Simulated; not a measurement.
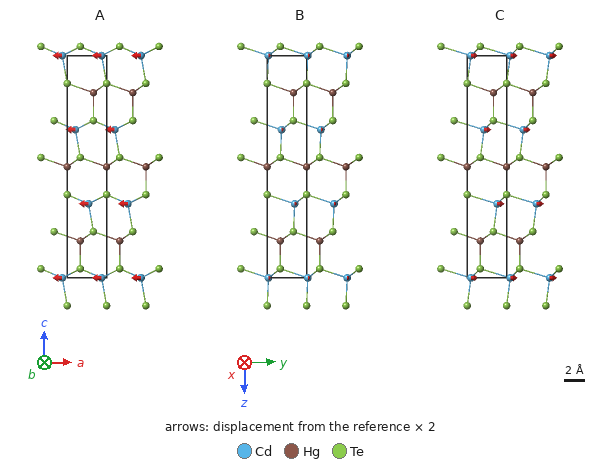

A scan of crystalline CdHgTe$_{2}$ (R3m) along one coordinate. Style: ball-and-stick. Shown: the conventional cell (3 times the calculation's cell), repeated 2 × 2 × 1 with one cell outlined, along the b axis. Red arrows: displacements from the reference. Lengths and directions refer to the drawn axes.

Computed with an electronic-structure code, DFT PBEsol, scalar-relativistic, plane waves, PAW. Settings: plane-wave cutoff 420 eV; k-point mesh 12 × 12 × 12; occupations gaussian; smearing width 0.15 eV; no spin polarisation. Energies (free energies at the smearing named) are counted from the relaxed crystal.

**What is being scanned?**

The whole Cd sublattice is shifted rigidly, along Cartesian [0 1 0], all else fixed. In the frames the displacement is −0.50 Å (A), 0.125 Å (B), 0.375 Å (C). Their energies are 912 meV/cell, 30 meV/cell, 224 meV/cell.

Cost: 5 of the runs behind this (PBEsol single point; inputs of 4 atoms) took 25 to 64 s of wall time each (median 64 s), on one thread of AMD EPYC 9R45 (Zen 5). The hosts were shared with other jobs. The program was a development build.
